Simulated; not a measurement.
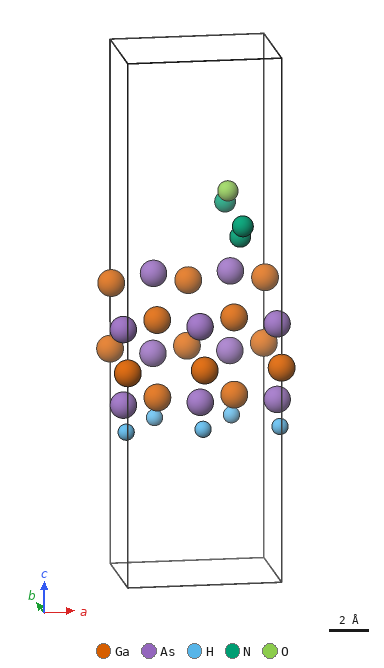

Shown here is a spheres-only view of the crystal, taken from the side at a slight tilt. The simulation cell is drawn as a box.

Ga8As8H4N2O, a = 8.03 Å, b = 5.68 Å, c = 27.72 Å, α = 90.00°, β = 90.00°, γ = 90.00°.

Level of theory and settings: DFT PBE+D3(BJ), scalar-relativistic, plane waves, PAW, plane waves to 420 eV, a 2×3×1 mesh of k-points, Gaussian smearing of 0.05 eV, no spin polarisation.

### Is the electronic structure metallic or gapped?

A semiconductor at this level, with a gap of 0.96 eV on the k-mesh (the true edges may lie between mesh points, so the gap can be somewhat smaller).

Provenance: a structure based on an entry of the Crystallography Open Database, from which, or from its relaxed cell, a slab was cut and an adsorbate added. The atoms were relaxed in a fixed cell with DFT PBE+D3(BJ), scalar-relativistic, plane waves, PAW, but for eight held in place.

Timing: the PBE+D3(BJ) relaxation behind this (23 atoms in its input) took 17 min on 4 threads of Intel Xeon Platinum 8259CL (Skylake/Cascade Lake), with a peak memory of 3.1 GiB. The host was shared, and the program was a development build.
